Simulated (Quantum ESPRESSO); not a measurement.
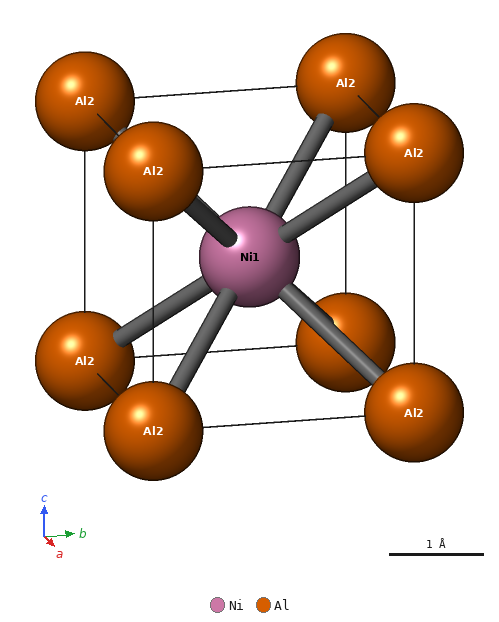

Figure 1. The structure as given in the input (ball-and-stick view of the cell of the calculation, seen slightly off an axis; atoms are numbered from 1 in the order of the input). An atom can appear more than once, as a periodic image.

## Single-point calculation of AlNi

- system: AlNi (Pm-3m, 2 atoms in the cell)
- method: Kohn-Sham DFT of a periodic cell, PBEsol, GBRV 1.5 PBEsol, spin-polarised (Quantum ESPRESSO 7.5)

The structure derives from an entry of the Crystallography Open Database.

The program's output:
```
energy -4759.92311291 eV
forces (eV/A)
[[0. 0. 0.]
 [0. 0. 0.]]
stress (eV/A^3, Voigt)
[ 0.02122597  0.02122597  0.02122597 -0.         -0.         -0.        ]
Fermi level 13.6875 eV
```

The run was set up as follows.

The input:
```python
import numpy as np
from ase.calculators.espresso import Espresso, EspressoProfile
from ase.io import read

atoms = read('AlNi.cif')
atoms.set_initial_magnetic_moments([1.0, 0.0])

input_data = {
    'control': {'calculation': 'scf', 'prefix': 'pwscf', 'outdir': './tmp', 'tprnfor': True, 'tstress': True, 'disk_io': 'nowf'},
    'system': {'ecutwfc': 45.0, 'ecutrho': 360.0, 'nbnd': 20, 'occupations': 'smearing', 'smearing': 'fd', 'degauss': 0.00367493, 'nspin': 2},
    'electrons': {'conv_thr': 4e-10, 'electron_maxstep': 120, 'mixing_beta': 0.3},
}
pseudopotentials = {'Ni': 'ni_pbesol_v1.4.uspp.F.UPF', 'Al': 'al_pbesol_v1.uspp.F.UPF'}
profile = EspressoProfile(command='mpirun -n 2 pw.x -nk 2', pseudo_dir='pseudo')
dft = Espresso(profile=profile, input_data=input_data, pseudopotentials=pseudopotentials, kpts=(9, 9, 9), koffset=(0, 0, 0))
atoms.calc = dft

print(f'energy {atoms.get_potential_energy():.8f} eV')
print('forces (eV/A)')
print(np.round(atoms.get_forces(), 6))
print('stress (eV/A^3, Voigt)')
print(np.round(atoms.get_stress(), 8))
print(f'Fermi level {dft.get_fermi_level():.4f} eV')
```

File AlNi.cif:
```
data_AlNi
_cell_length_a 2.88100000
_cell_length_b 2.88100000
_cell_length_c 2.88100000
_cell_angle_alpha 90.00000000
_cell_angle_beta 90.00000000
_cell_angle_gamma 90.00000000
_space_group_name_H-M_alt 'P1'
_space_group_name_Hall 'P 1'
_space_group_IT_number 1
loop_
_space_group_symop_operation_xyz
'x,y,z'
loop_
_atom_site_label
_atom_site_type_symbol
_atom_site_symmetry_multiplicity
_atom_site_Wyckoff_symbol
_atom_site_fract_x
_atom_site_fract_y
_atom_site_fract_z
_atom_site_occupancy
Ni1 Ni 1 a 0.5000000000 0.5000000000 0.5000000000 1
Al1 Al 1 a 0.0000000000 0.0000000000 0.0000000000 1
```

Launch command:
```bash
OMP_NUM_THREADS=1 python run.py
```

Summary:

```json
{"quantity": "outcome", "value": "converged"}
{"quantity": "space group (tolerance 0.01 Å)", "value": "Pm-3m (221)"}
{"quantity": "electrons treated", "value": "21"}
{"quantity": "free energy", "value": "−4759.9235 eV"}
{"quantity": "Fermi energy", "value": "13.687 eV"}
{"quantity": "gap on the k-point mesh", "value": "none (metallic)"}
{"quantity": "net moment of the cell", "value": "0.00 μB"}
{"quantity": "integrated absolute moment", "value": "0.00 μB"}
{"quantity": "pressure", "value": "−3.40 GPa"}
{"quantity": "largest force (length of the vector)", "value": "under 0.001 eV/Å"}
{"quantity": "hardware", "value": "2 threads of Arm Neoverse V2, 24 GiB of memory available, shared host"}
{"quantity": "wall time", "value": "13 s (CPU time 24 s)"}
{"quantity": "peak memory", "value": "0.18 GiB"}
```
